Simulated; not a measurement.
System: ScAg, space group Pm-3m (No. 221).

Structure:
```
CELL_PARAMETERS angstrom
3.42110 0.00000 0.00000
0.00000 3.42110 0.00000
0.00000 0.00000 3.42110
ATOMIC_POSITIONS crystal
Sc 0.50000 0.50000 0.50000
Ag 0.00000 0.00000 0.00000
```

Method: periodic Kohn-Sham DFT of a crystal at fixed atoms, scaled to the stated factor times the given cell; pressure positive in compression, energy less spherical unpolarised free atoms. Level: PBEsol.

```json
{"setting": "method", "value": "all-electron LAPW"}
{"setting": "relativity", "value": "scalar"}
{"setting": "k mesh", "value": "10×10×10"}
{"setting": "occupations", "value": "Fermi–Dirac"}
{"setting": "smearing width", "value": "0.05 eV"}
{"setting": "basis error target", "value": "0.25 (meV/atom)"}
{"setting": "nucleus", "value": "Gaussian"}
```

V(given) is 20.02 Å³/atom.

Describe the result: the energy less free atoms and pressure against V/V(given). The V/V(given) takes the values 0.96, 0.98, 1.00, 1.02, 1.04.

The energy less free atoms rises from −4.4157 eV/atom at V/V(given) 0.96 to −4.3888 eV/atom at 1.04. The pressure falls from 0.735 GPa at V/V(given) 0.96 to −5.626 GPa at 1.04, and changes sign near 0.97. The volume at zero pressure from a fit of the pressures is 19.4 Å³/atom. The bulk modulus from that fit is 91.5 GPa.

```
V/V(given)  energy less free atoms (eV/atom)  pressure (GPa)
      0.96                           -4.4157           0.735
      0.98                           -4.4151          -1.139
      1.00                           -4.4102          -2.810
      1.02                           -4.4012          -4.300
      1.04                           -4.3888          -5.626
```

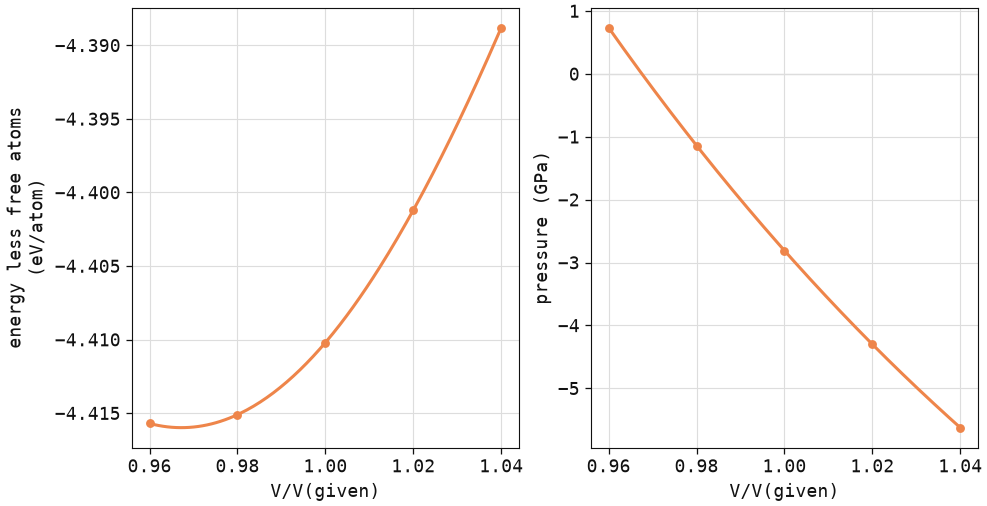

Run times: 5 timed runs behind this (inputs of 2 atoms) needed 15 to 23 s of wall time each (median 16 s), on one thread (processor not recorded). Launch command: `dft run input.yaml --threads 1 --pin off --max-ram 2048MiB --backend cpu --events-out ev --progress --plain --runs-dir out`. The program was a development build.
